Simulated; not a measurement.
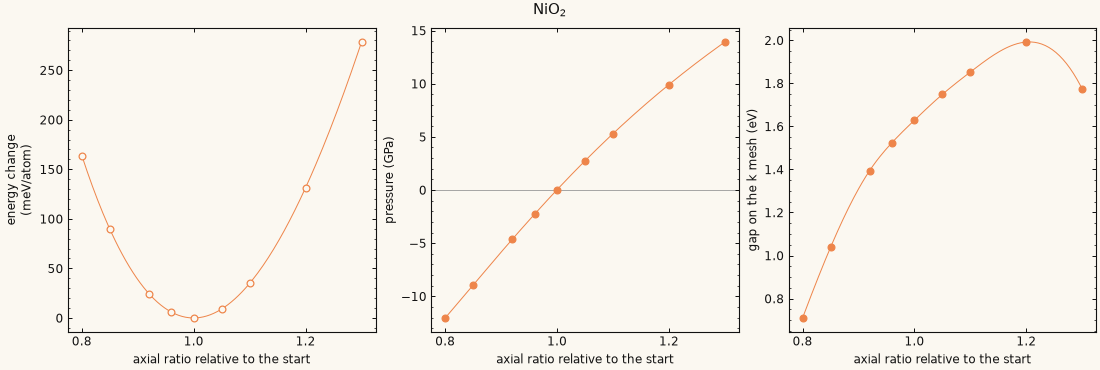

Plotted: energy change, pressure and gap on the k mesh against relative axial ratio for NiO₂, space group P6_3/mmc (No. 194).

Starting cell:
```xyz
6
Lattice="2.7735 0.0000 0.0000 -1.3867 2.4019 0.0000 0.0000 0.0000 10.2700" Properties=species:S:1:pos:R:3 pbc="T T T"
Ni    0.0000    0.0000    0.0000
Ni    0.0000    0.0000    5.1350
O     1.3867    0.8006    0.9407
O     1.3867    0.8006    4.1944
O     0.0000    1.6013    9.3294
O     0.0000    1.6013    6.0757
```

Calculation: deformation of a crystal at fixed volume, lengths along the axis scaled against those across it, fractional coordinates fixed, by plane-wave density functional theory with PAW datasets, free energies less that of the undisturbed cell, pressure positive in compression; scalar-relativistic. Level: r2SCAN, no spin polarisation.

wave cutoff 500 eV; k mesh 12×12×4; occupations Gaussian; smearing width 0.05 eV; k shift (0, 0, 0) (mesh steps); start relaxed; path axial; axis direction (0, 0, 1) (Cartesian unit vector).

### Where does the curve of the energy change have its lowest point?

The lowest computed point is at relative axial ratio 1.00 (0 meV/atom), and no other minimum shows.

### What does the pressure do across the range?

It rises from −12.0 GPa at relative axial ratio 0.80 to 13.9 GPa at 1.30, and changes sign near 1.00.

Limits of the calculation: run without spin, though Ni often carries a moment; the atomic fractions, and in a volume scan the shape, are frozen while scaling, which makes layered, chain and framework solids too stiff.

Run times: 9 of the runs behind this (r2SCAN single point; inputs of 6 atoms) needed 33 to 51 s of wall time each (median 39 s), on one thread of Intel Xeon at 2.5 GHz (Skylake/Cascade Lake). Launch command: `dft run input.yaml --threads 1 --pin off --max-ram 2560MiB --backend cpu --events-out ev --progress --plain --runs-dir out`. The hosts were shared, and the program was a development build.
